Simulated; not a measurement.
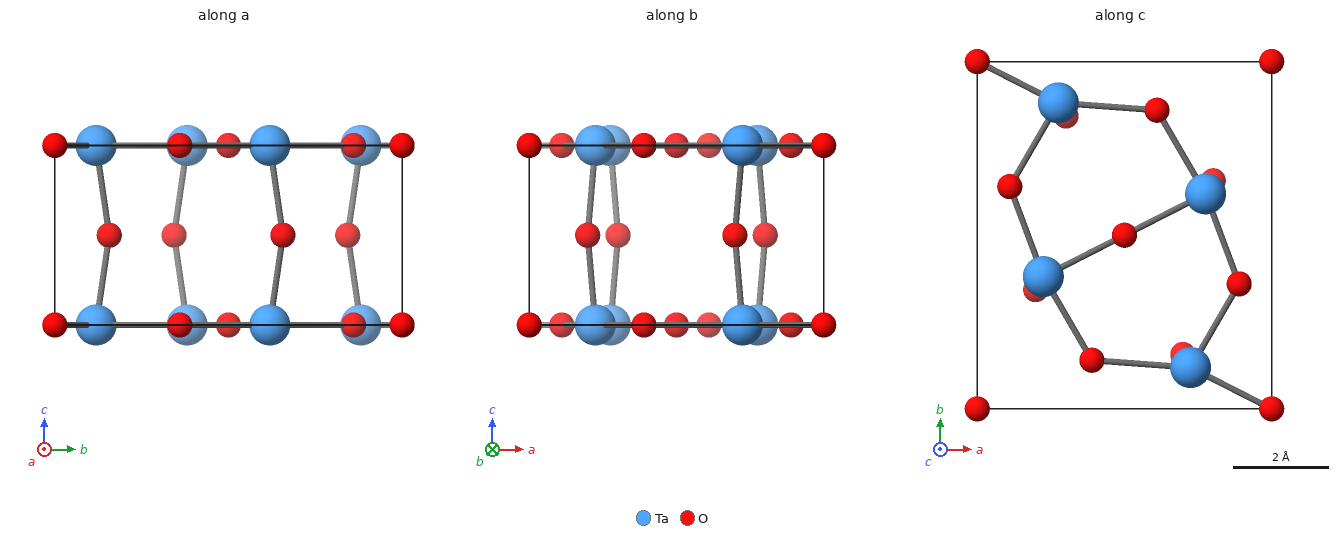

We look at a ball-and-stick model of the crystal along the a axis, along the b axis and along the c axis. The outline marks the conventional unit cell.

Cell parameters: a = 6.21 Å, b = 7.33 Å, c = 3.79 Å, α = 90.00°, β = 90.00°, γ = 90.00°.

The composition is Ta₂O₅.

> Name the space group.

Pbam (No. 55), with Ta on 4g, O on 4h, O on 2a and O on 4g.

> Is the bonded network molecular, chain-like, layered or three-dimensional?

The bonds build a three-dimensional framework.

The structure comes from a structure listed in the Materials Project. The structure drawn was relaxed with DFT r2SCAN, scalar-relativistic, plane waves, PAW.

The r2SCAN cell relaxation behind this (14 atoms in its input) took 19 min of wall time on 4 threads of Intel Xeon at 2.5 GHz (Skylake/Cascade Lake), with a peak memory of 1.5 GiB. The host was shared, and the program was a development build.
